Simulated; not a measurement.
BN: several calculations on one system

Part 1: Relaxation

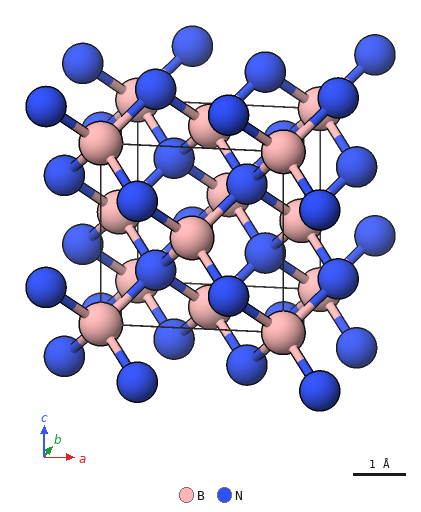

Starting structure of a crystal of BN (set up in F-43m). The picture is a ball-and-stick view of the conventional cell (4 times the calculation's cell), seen slightly off an axis. Lengths and directions refer to the drawn axes.

All numbers below come from DFT r2SCAN, scalar-relativistic, plane waves, PAW.

Input
```yaml
crystal:
  lattice:
    - [0.0, 1.813001, 1.813001]
    - [1.813001, 0.0, 1.813001]
    - [1.813001, 1.813001, 0.0]
  atoms:
    - { symbol: B, position: [0.0, 0.0, 0.0] }
    - { symbol: "N", position: [0.75, 0.75, 0.75] }
basis:
  ecutwfc: 500
kpoints:
  mp_grid: { grid: [12, 12, 12] }
hamiltonian:
  xc: r2scan
scf:
  occupations: { method: gaussian, width: 0.02 }
output:
  forces: true
  stress: true
  eigenvalues: true
relax:
  adjacent_minimum: "off"
  f_tol: 0.005
  max_steps: 80
  cell: { stress_tol: 0.05 }
```

Command:
```bash
dft run input.yaml --threads 1 --pin off --max-ram 2560MiB --backend cpu --events-out ev --progress --plain --runs-dir out
```

Where does the relaxation end?

Answer. The energy falls by 1.3 meV per atom in 2 accepted moves (3 points after the start). All forces vanish by symmetry, so only the cell relaxes. The pressure goes from −5.16 to 0.04 GPa. At 1 point the geometry stayed and the basis and grid were re-selected for the new cell (energy shift of less than 0.05 meV per atom at most each time). No atom moves by more than 0.005 Å relative to the cell. The drawn cell changes as follows: a = b = c 3.626 → 3.610 Å (−0.5 %); the volume changes by −1.3 %. Some distances before and after: B1–N2 1.570 → 1.563 Å. The space group stays F-43m (No. 216). Cost: 4.1 s on 1 thread of Intel(R) Xeon(R) 6975P-C (Granite Rapids), with other jobs on the host, peak memory 0.38 GiB.

Part 2: Scan

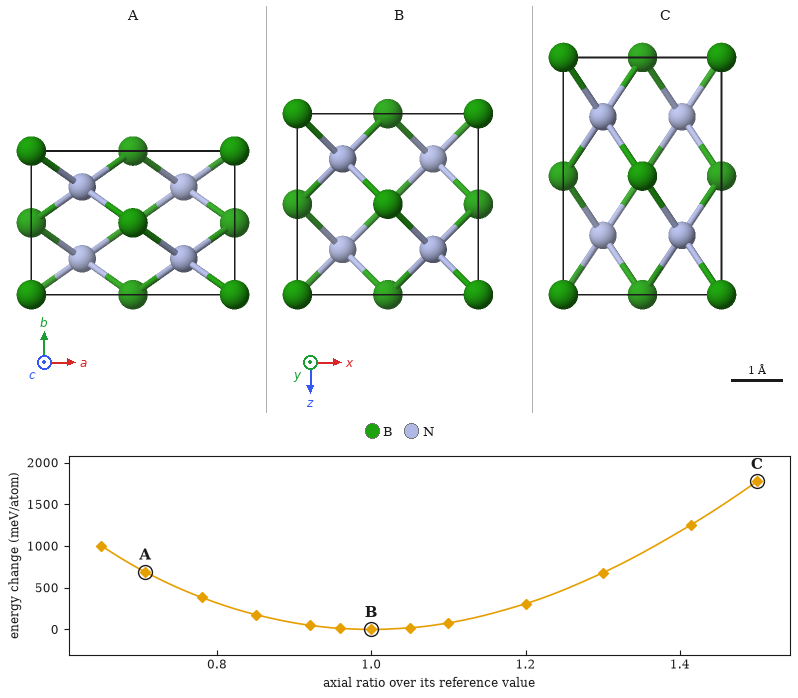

A scan of solid BN (F-43m): the ratio of the cell's length along z to its lengths across, counted as 1 for the reference, is changed at fixed volume (a tetragonal or Bain path), with the atoms kept at their fractional coordinates. x, y and z are the Cartesian axes of the input. The lettered frames are marked on the plot. The picture is a ball-and-stick view of the conventional cell (4 times the calculation's cell), seen along the c axis. Lengths and directions refer to the drawn axes.

All numbers below come from DFT r2SCAN, scalar-relativistic, plane waves, PAW. (plane-wave cutoff 500 eV; k-point mesh 12 × 12 × 12; occupations gaussian; smearing width 0.05 eV; no spin polarisation). Energies (free energies at the smearing named) are counted from the relaxed crystal.

**What does the scan show?**

Of the computed points the lowest is at the relative ratio 1.00, 0 meV/atom. The distortion takes the space group from F-43m to I-4m2. At the relative ratio 1.50 the cell of the drawing goes a 3.610 → 3.153 Å, b 3.610 → 4.730 Å, c 3.610 → 3.153 Å.

The computed points:

```
axial ratio over its reference value  energy change (meV/atom)
                               0.650                      1005
                               0.707                       689
                               0.780                       384
                               0.850                       178
                               0.920                        51
                               0.960                        13
                               1.000                         0
                               1.050                        20
                               1.100                        79
                               1.200                       309
                               1.300                       679
                               1.414                      1252
                               1.500                      1776
```

Part 3: Scan

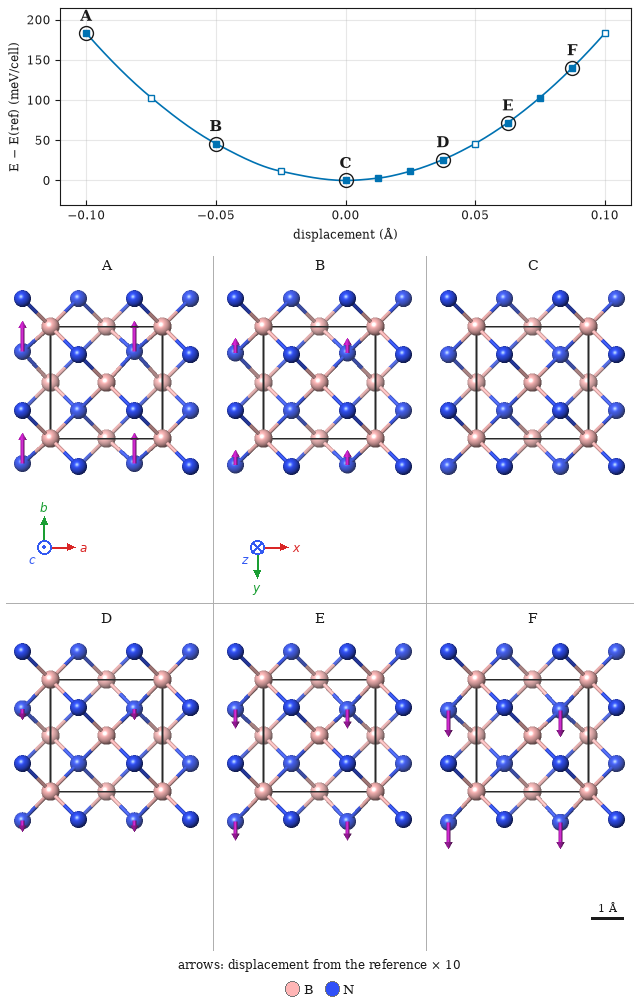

A crystal of BN (F-43m): an N atom (one in each cell of 8 atoms) is moved along Cartesian [0 1 0], all else fixed. The lettered frames are marked on the plot. Hollow markers are points alike by symmetry, not computed again. The picture is a ball-and-stick view of the cell of the calculation, seen along the c axis. Purple arrows: displacements from the reference.

Theory: DFT r2SCAN, scalar-relativistic, plane waves, PAW. (plane-wave cutoff 500 eV; k-point mesh 6 × 6 × 6; occupations gaussian; smearing width 0.05 eV; no spin polarisation). Energies (free energies at the smearing named) are counted from the relaxed crystal.

Q: Describe the profile.

A: Of the computed points the lowest is at the displacement 0.00 Å, 0.0 meV/cell. The curvature at zero is about 37 eV/Å². The well is symmetric. At the highest point the shortest interatomic distance is 1.51 Å, against 1.56 Å in the reference. The distortion takes the space group from F-43m to Cmm2.
